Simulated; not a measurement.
# Ta2N (P-3m1): a series of runs

The runs below take Ta2N through single point, equation of state, with PBEsol.

Program: an electronic-structure code. These are calculated values, not measurements. Logs are shortened: lines on timing, memory, paths and dates and some standing lists are left out, and cuts for length are marked.

### Step 1. The structure

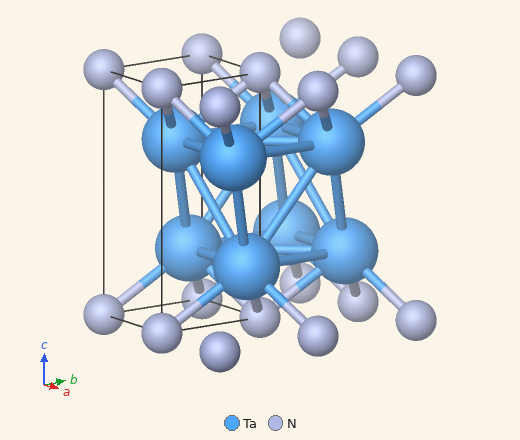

The structure, seen slightly off an axis (tantalum blue, nitrogen light blue).

The cell comes from a database or a generator and needn't be the stable form of this composition.

### Step 2. Single point, PBEsol, 12.80 Å³/atom (volume scaled by 0.94)

Input file input.yaml:

```yaml
crystal:
  lattice:
    - [3.0493158896, 0.0, 0.0]
    - [-1.5246579448, 2.6407850245, 0.0]
    - [0.0, 0.0, 4.7704285953]
  atoms:
    - { symbol: Ta, position: [0.3333333333, 0.6666666667, 0.254711] }
    - { symbol: Ta, position: [0.6666666667, 0.3333333333, 0.745289] }
    - { symbol: "N", position: [0.0, 0.0, 0.0] }
hamiltonian:
  xc: pbesol
  pseudopotentials: { kind: paw }
kpoints:
  mp_grid: { grid: [10, 10, 6] }
scf:
  occupations: { method: fermi_dirac, width: 0.05 }
output:
  forces: true
  stress: true
  eigenvalues: true
  write_density: true
  write_potential: true
  elf: true
  volumetric_format: npy
```

Potentials or basis: built-in PAW.

The run is started by

```console
dft run input.yaml --threads 2 --pin off --max-ram 5632MiB --backend cpu --events-out ev --progress --plain --runs-dir out
```

The log of the run:

```text
Warning: RAYON_NUM_THREADS=2 ignored (pool sized by the plan → 2); use --threads N
Engine: dft, aarch64-unknown-linux-gnu
Pseudopotentials: kind: paw
Pseudopotential: Ta, paw, valence charge 13, recommended cutoff 420 eV (normal), Ta.paw
Pseudopotential: N, paw, valence charge 5, recommended cutoff 420 eV (normal), N.paw
Functional definition: PBEsol
  exchange = pbesol_x
  correlation = pbesol_c
Crystal: 3 atoms, lattice volume = 38.414 Å³
Basis set: ecut = 420 eV, 747 PW (Γ), exchange–correlation on 48×48×64 points (8 copies of the dense FFT grid, shifted against one another)
Bands: 20, of which v1, the nominal top of the filled ones, is band 16 counted from 1 (15 counted from 0)
Symmetry: 12 space group operations
Space group: P-3m1 (ITA 164), of the structure as read, at distance tolerance 3.4e-5 Å
k-points: 72 of 600
Non-local potential: Ta, projectors of the file, l = 0: 3, l = 1: 2, l = 2: 2, l = 3: 1
Non-local potential: N, projectors of the file, l = 0: 2, l = 1: 2, l = 2: 1
PAW form: soft (Blöchl's): semilocal exchange-correlation on the pseudo side does not see the compensation charge
PAW frozen core: Ta, regenerated for the run's functional, and the local potential with it (the file was generated under x = pbe(κ = 0.804, μ = 0.2195149727645171), c = pbe(β = 0.06672455060314922))
PAW frozen core: N, regenerated for the run's functional, and the local potential with it (the file was generated under x = pbe(κ = 0.804, μ = 0.2195149727645171), c = pbe(β = 0.06672455060314922))
PAW one-centre angular grid: Ta, 590 points (default); XC on 64 Gauss nodes
PAW one-centre angular grid: N, 110 points (default); XC on 64 Gauss nodes
Initial density: superposition of atomic densities (neutral atoms: chi_scale 0, normalization atom), corrected by the library's trained network
Initial wavefunctions: pseudopotential atomic-orbital guess
Functional: x = pbesol(κ = 0.804, μ = 0.12345679012345678), c = pbesol(β = 0.046)
SCF iter   1: F=—  HF=-19994.265147 eV  |F-HF|=—  |Δ(HF+E_count)|=         —  Δρ=1.03e-2  dr2=3.39e-2  ethr=1.77e-3  ⟨swp⟩=5.9  Hψ=6512  notcnv=0
preconditioner: auto → none  [metal: Δε(μ)=0.014 eV  Ē_g=8.712 eV  σ=0.050 eV  W_gap=0.07  n_scr=8 (ndim 8)  ℏωp=23.2 eV  f_vac=0.000  D(μ)=1.64/eV (n_scr^D=22)  sad-step TF]
SCF iter   2: F=—  HF=-19994.258216 eV  |F-HF|=—  |Δ(HF+E_count)|=   6.93e-3  Δρ=5.01e-3  dr2=9.22e-3  ethr=1.09e-4  ⟨swp⟩=1.6  Hψ=2077  notcnv=0
SCF iter   3: F=—  HF=-19994.256253 eV  |F-HF|=—  |Δ(HF+E_count)|=   1.96e-3  Δρ=1.29e-3  dr2=2.15e-3  ethr=2.97e-5  ⟨swp⟩=2.0  Hψ=2332  notcnv=0
SCF iter   4: F=—  HF=-19994.255727 eV  |F-HF|=—  |Δ(HF+E_count)|=   5.26e-4  Δρ=4.20e-4  dr2=9.24e-5  ethr=6.94e-6  ⟨swp⟩=2.1  Hψ=2094  notcnv=0
SCF iter   5: F=—  HF=-19994.255710 eV  |F-HF|=—  |Δ(HF+E_count)|=   1.72e-5  Δρ=7.83e-5  dr2=1.23e-6  ethr=2.98e-7  ⟨swp⟩=2.0  Hψ=1934  notcnv=0
SCF iter   6: F=-19994.255710 eV  HF=-19994.255710 eV  |F-HF|=1.99e-9  |Δ(HF+E_count)|=   2.11e-7  Δρ=1.05e-5  dr2=1.42e-8  ethr=3.23e-10  ⟨swp⟩=10.2  Hψ=10444  notcnv=0
SCF 1 converged in 6 iterations: F = -19994.255710 eV  dr2 = 1.42e-8
SCF converged after 6 iterations
Free energy (F): -19994.255710 eV
Harris-Foulkes:  -19994.255710 eV  (|F-HF|=1.99e-9)
Internal energy: -19994.242817 eV  (E = F + TS)
E sigma→0 (E₀):  -19994.249263 eV
Entropy (-TS):   -0.012893 eV (-4.298 meV/atom)
Fermi energy:    20.760096 eV
--- Per-component energies (eV) ---
  E_band       = -144.033283
  E_kinetic    = 870.236410
  E_local      = -1177.917966  (includes V_loc(G=0)·N_el)
  E_nonlocal   = 80.394047
  E_hartree    = 410.944177
  E_xc         = -496.533114
  E_vxc        = -487.592631  (∫ρ·V_xc dr)
  E_paw        = -16668.616452  (= ΣΔE_a)
  E_vpaw       = -251.042165  (= ΣTr[D̂ρ^β])
  E_aug_tail   = 0.000429  (compensation charges beyond the density's cutoff)
  E_ewald      = -3013.205738
  E_core_change = 0.455392  (= ΣΔE_core)
  E_smearing   = -0.012893  (= −TS)
  E_closure    = -0.000000  (closes the sum)
  Σ components = -19994.255710   (vs F -19994.255710, Δ=0.00e0)
--- Forces (eV/Å), atoms counted from 1 ---
  atom   1  Ta    -0.00000000     0.00000000     0.07366354
  atom   2  Ta     0.00000000    -0.00000000    -0.07366354
  atom   3  N      0.00000000     0.00000000     0.00000000
  max |Σ_I F_I| component: 0.00e0 eV/Å
--- Stress (GPa, compression-positive) ---
        9.116254       0.000000      -0.000000
       -0.000000       9.116254      -0.000000
        0.000000      -0.000000      10.292489
  P = ⅓ Tr σ = 9.5083 GPa (95.083 kbar)
--- Band table (eV; the first three rows and the last of 72) ---
  k-point 0: bands = ["-47.6242", "-47.5210", "-14.8525", "-13.9321", "-13.9321", "-13.7803", "-13.7803", "-13.6514", "3.0985", "11.9648", "14.4040", "14.4040", "15.8731", "20.0366", "20.5013", "20.5013", "21.0531", "21.0531", "21.0777", "22.0185"]
  k-point 1: bands = ["-47.6174", "-47.5279", "-14.7790", "-13.9224", "-13.9224", "-13.7902", "-13.7902", "-13.7387", "3.1676", "11.8067", "14.3515", "14.3515", "16.1946", "19.5215", "20.1763", "20.1763", "21.3452", "21.3452", "21.6420", "22.5522"]
  k-point 2: bands = ["-47.5987", "-47.5468", "-14.5750", "-13.9699", "-13.8960", "-13.8960", "-13.8167", "-13.8167", "3.3093", "11.5146", "14.2534", "14.2534", "16.9823", "18.7856", "19.7182", "19.7182", "22.3036", "22.3036", "22.3555", "23.3217"]
  k-point 71: bands = ["-47.5198", "-47.5189", "-14.6235", "-14.5990", "-14.3921", "-14.3388", "-13.8531", "-13.8517", "4.0777", "12.6667", "12.9553", "14.1104", "18.1865", "18.7268", "18.8226", "20.9792", "21.1710", "22.5490", "24.7452", "25.4131"]
```

Wall time 2.6 s (2 threads of Arm Neoverse V1, shared host); peak memory 0.34 GiB.

Results:

```
Free energy            : -19994.2557 eV
Pressure               : 9.5 GPa
Largest force          : 0.074 eV/Å
Band gap on the k mesh : none (metal or under the smearing width)
```

Caveat: the pressure holds a Pulay correction of +0.3 GPa for the finite cutoff.

### Step 3. Single point, PBEsol, 13.08 Å³/atom (volume scaled by 0.96)

input.yaml: that of step 2 with these lines changed.

```diff
@@ -2,5 +2,5 @@
   lattice:
-    - [3.0493158896, 0.0, 0.0]
-    - [-1.5246579448, 2.6407850245, 0.0]
-    - [0.0, 0.0, 4.7704285953]
+    - [3.0707906527, 0.0, 0.0]
+    - [-1.5353953264, 2.6593827149, 0.0]
+    - [0.0, 0.0, 4.8040242697]
   atoms:
@@ -20,5 +20 @@
   eigenvalues: true
-  write_density: true
-  write_potential: true
-  elf: true
-  volumetric_format: npy
```

Potentials or basis: built-in PAW.

The run is started by

```console
dft run input.yaml --threads 2 --pin off --max-ram 5632MiB --backend cpu --events-out ev --progress --plain --runs-dir out
```

Run time: 2.3 s. Hardware: 2 threads of Arm Neoverse V1, shared host; peak memory 0.34 GiB.

Results (log left out):

```
Free energy            : -19994.2863 eV
Pressure               : 2.6 GPa
Largest force          : 0.062 eV/Å
Band gap on the k mesh : none (metal or under the smearing width)
```

### Step 4. Single point, PBEsol, 13.35 Å³/atom (volume scaled by 0.98)

input.yaml: that of step 3 with these lines changed.

```diff
@@ -2,5 +2,5 @@
   lattice:
-    - [3.0707906527, 0.0, 0.0]
-    - [-1.5353953264, 2.6593827149, 0.0]
-    - [0.0, 0.0, 4.8040242697]
+    - [3.0919691885, 0.0, 0.0]
+    - [-1.5459845943, 2.6777238649, 0.0]
+    - [0.0, 0.0, 4.8371565186]
   atoms:
```

The run is started by

```console
dft run input.yaml --threads 2 --pin off --max-ram 5632MiB --backend cpu --events-out ev --progress --plain --runs-dir out
```

Wall time 2.2 s (2 threads of Arm Neoverse V1, shared host); peak memory 0.34 GiB.

The run converged. Its results:

```
Free energy            : -19994.2835 eV
Pressure               : -3.6 GPa
Largest force          : 0.185 eV/Å
Band gap on the k mesh : none (metal or under the smearing width)
```

### Step 5. Single point, PBEsol, 13.62 Å³/atom

input.yaml: that of step 4 with these lines changed.

```diff
@@ -2,5 +2,5 @@
   lattice:
-    - [3.0919691885, 0.0, 0.0]
-    - [-1.5459845943, 2.6777238649, 0.0]
-    - [0.0, 0.0, 4.8371565186]
+    - [3.112861506, 0.0, 0.0]
+    - [-1.556430753, 2.6958171426, 0.0]
+    - [0.0, 0.0, 4.869841]
   atoms:
```

The run is started by

```console
dft run input.yaml --threads 2 --pin off --max-ram 5632MiB --backend cpu --events-out ev --progress --plain --runs-dir out
```

Wall time 2.2 s (2 threads of Arm Neoverse V1, shared host); peak memory 0.34 GiB.

Results (log left out):

| Property | Result |
| --- | --- |
| Free energy | -19994.2509 eV |
| Pressure | -9.1 GPa |
| Largest force | 0.297 eV/Å |
| Band gap on the k mesh | none (metal or under the smearing width) |

### Step 6. Single point, PBEsol, 13.89 Å³/atom (volume scaled by 1.02)

input.yaml: that of step 5 with these lines changed.

```diff
@@ -2,5 +2,5 @@
   lattice:
-    - [3.112861506, 0.0, 0.0]
-    - [-1.556430753, 2.6958171426, 0.0]
-    - [0.0, 0.0, 4.869841]
+    - [3.1334770837, 0.0, 0.0]
+    - [-1.5667385418, 2.7136707566, 0.0]
+    - [0.0, 0.0, 4.9020925425]
   atoms:
```

Potentials or basis: built-in PAW.

The run is started by

```console
dft run input.yaml --threads 2 --pin off --max-ram 5632MiB --backend cpu --events-out ev --progress --plain --runs-dir out
```

Run time: 2.1 s. Hardware: 2 threads of Arm Neoverse V1, shared host; peak memory 0.34 GiB.

It converged, with:

| Property | Result |
| --- | --- |
| Free energy | -19994.1915 eV |
| Pressure | -14.1 GPa |
| Largest force | 0.400 eV/Å |
| Band gap on the k mesh | none (metal or under the smearing width) |

### Step 7. Single point, PBEsol, 14.17 Å³/atom (volume scaled by 1.04)

input.yaml: that of step 6 with these lines changed.

```diff
@@ -2,5 +2,5 @@
   lattice:
-    - [3.1334770837, 0.0, 0.0]
-    - [-1.5667385418, 2.7136707566, 0.0]
-    - [0.0, 0.0, 4.9020925425]
+    - [3.1538249076, 0.0, 0.0]
+    - [-1.5769124538, 2.731292489, 0.0]
+    - [0.0, 0.0, 4.9339252043]
   atoms:
```

The run is started by

```console
dft run input.yaml --threads 2 --pin off --max-ram 5632MiB --backend cpu --events-out ev --progress --plain --runs-dir out
```

Wall time 2.4 s (2 threads of Arm Neoverse V1, shared host); peak memory 0.34 GiB.

It converged, with:

```yaml
Free_energy: -19994.1081 eV
Pressure: -18.5 GPa
Largest_force: 0.493 eV/Å
Band_gap_on_the_k_mesh: none (metal or under the smearing width)
```

### Step 8. Single point, PBEsol, 14.44 Å³/atom (volume scaled by 1.06)

input.yaml: that of step 7 with these lines changed.

```diff
@@ -2,5 +2,5 @@
   lattice:
-    - [3.1538249076, 0.0, 0.0]
-    - [-1.5769124538, 2.731292489, 0.0]
-    - [0.0, 0.0, 4.9339252043]
+    - [3.1739135059, 0.0, 0.0]
+    - [-1.586956753, 2.7486897255, 0.0]
+    - [0.0, 0.0, 4.9653523268]
   atoms:
```

The run is started by

```console
dft run input.yaml --threads 2 --pin off --max-ram 5632MiB --backend cpu --events-out ev --progress --plain --runs-dir out
```

It took 2.3 s on 2 threads of Arm Neoverse V1, shared host; peak memory 0.34 GiB.

It converged, with:

```
Free energy            : -19994.0032 eV
Pressure               : -22.5 GPa
Largest force          : 0.577 eV/Å
Band gap on the k mesh : none (metal or under the smearing width)
```

### Step 9. Equation of state, PBEsol

Potentials or basis: built-in PAW.

No new run: the results of the series are fitted here.

What came out:

- Equilibrium volume: 13.19 Å³/atom
- Bulk modulus at fixed shape and positions: 302 GPa
- Pressure derivative of the bulk modulus: 4.3

Energy against volume, from the lowest point:
| volume (Å³/atom) | energy (meV/atom) |
| --- | --- |
| 12.805 | 10.19 |
| 13.077 | 0.00 |
| 13.350 | 0.91 |
| 13.622 | 11.79 |
| 13.895 | 31.59 |
| 14.167 | 59.39 |
| 14.439 | 94.36 |

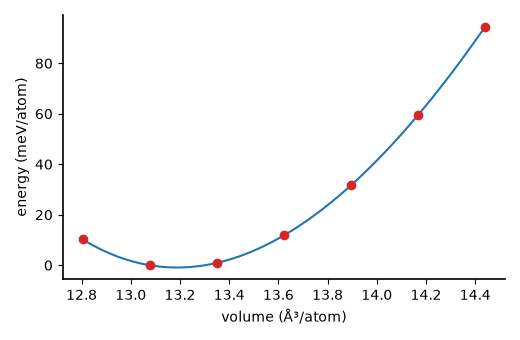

The points and the Birch-Murnaghan fit.

Caveat: the cell was scaled at fixed shape and fractional positions, which overstates the stiffness of a crystal with free parameters, most of all of layers and chains.
